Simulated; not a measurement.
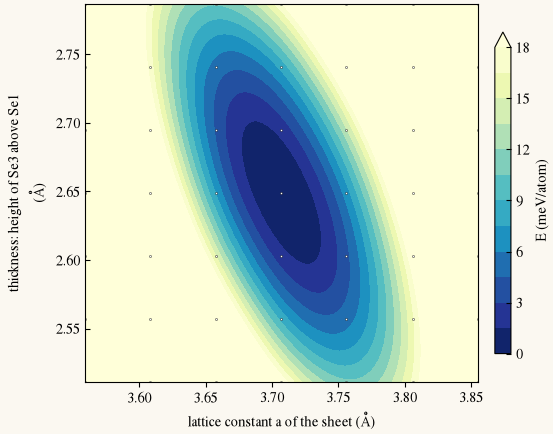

A two-dimensional sheet of PtSe₂ (3 atoms in the cell). The lattice constant and the thickness of a sheet are varied, nothing relaxed. First axis: lattice constant a of the sheet (both vectors scaled alike). Second axis: thickness: height of Se3 above Se1, all heights scaled alike. Grid: 7 × 7 points. Points are written as (first, second). Energies: meV/atom, counted from the lowest grid point. These are results of an electronic-structure code, DFT PBE+D3(BJ), scalar-relativistic, plane waves, PAW, not measurements. Settings: cutoff 420 eV, k-mesh 9×9×1, gaussian smearing 0.02 eV, no spin polarisation.

The picture shows filled contours, dots at the grid points, one colour for all values above the top of the scale. Between grid points the surface is interpolated.

**Estimate the position of the minimum and the force constants in these coordinates.**

The interpolated minimum is at the first coordinate ≈ 3.707 Å, the second coordinate ≈ 2.649 Å. The curvatures there are about 17 eV/Å² and 5.9 eV/Å², with a cross term of about 6.6 eV/Å² (per cell of 3 atoms). Round the minimum the valley is strongly tilted: raising the first coordinate shifts the best value of the second coordinate downwards (coupling k₁₂/√(k₁₁k₂₂) about 0.7).

PAW datasets: the set soft_1.

Timing: the run behind this (3 atoms in its input) needed 8.8 min (wall time) on one thread of Arm Neoverse V1. Launch command: `dft run input.yaml --threads 1 --pin off --max-ram 3072MiB --backend cpu --events-out ev --progress --plain --runs-dir out`. The host was shared with other jobs. The program was a development build.
